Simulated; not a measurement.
System: SnO, space group P4/nmm (No. 129).

The given structure:
```
CELL_PARAMETERS angstrom
-3.83710 0.00000 4.76213
0.00000 -3.83710 0.00000
7.67419 0.00000 9.52426
ATOMIC_POSITIONS crystal
Sn 0.12162 0.50000 0.87331
Sn 0.62162 0.50000 0.12331
Sn 0.12162 0.50000 0.37331
Sn 0.62162 0.50000 0.62331
Sn 0.12838 0.00000 0.12669
Sn 0.62838 0.00000 0.37669
Sn 0.12838 0.00000 0.62669
Sn 0.62838 0.00000 0.87669
O 0.50000 0.00000 0.06250
O 0.00000 0.00000 0.31250
O 0.50000 0.00000 0.56250
O 0.00000 0.00000 0.81250
O 0.75000 0.50000 0.93750
O 0.25000 0.50000 0.18750
O 0.75000 0.50000 0.43750
O 0.25000 0.50000 0.68750
```

Computed with an electronic-structure code: rigid opening of a crystal across a plane by lengthening cell vector c along the normal, one cut a cell, unrelaxed, by plane-wave density functional theory with PAW datasets, free energies less that of the undisturbed cell; scalar-relativistic. Level: PBE with D3(BJ), no spin polarisation.

- wave cutoff: 420 eV
- k mesh: 8×12×4
- occupations: Gaussian
- smearing width: 0.15 eV
- k shift: (0, 0, 0) (mesh steps)
- start: relaxed
- height of the cut: 0 (fraction of cell vector c)

Predict the separation energy against opening. The opening takes the values 0.0, 0.5, 1.0, 3.0 Å.

The separation energy rises from 0.0 mJ/m² at opening 0.0 Å to 1174.2 mJ/m² at 3.0 Å.

```tsv
opening (Å)	separation energy (mJ/m²)
0.0	0.0
0.5	366.8
1.0	733.9
3.0	1174.2
```

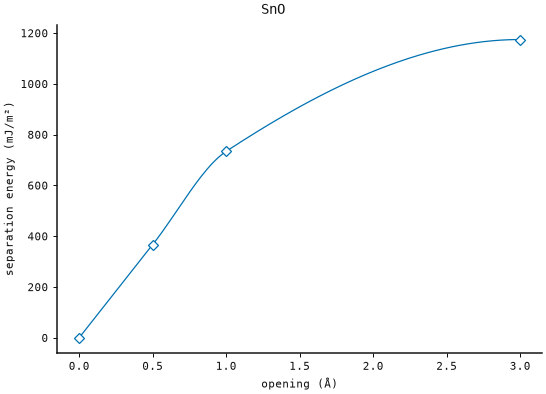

Run times: 4 of the runs behind this (PBE+D3(BJ) single point; inputs of 16 atoms) took 74 s to 1.9 min of wall time each, on 2 threads of Arm Neoverse V2. Launch command: `dft run input.yaml --threads 2 --pin off --max-ram 5120MiB --backend cpu --events-out ev --progress --plain --runs-dir out`. The hosts were shared, so the times are rough. The program was a development build.
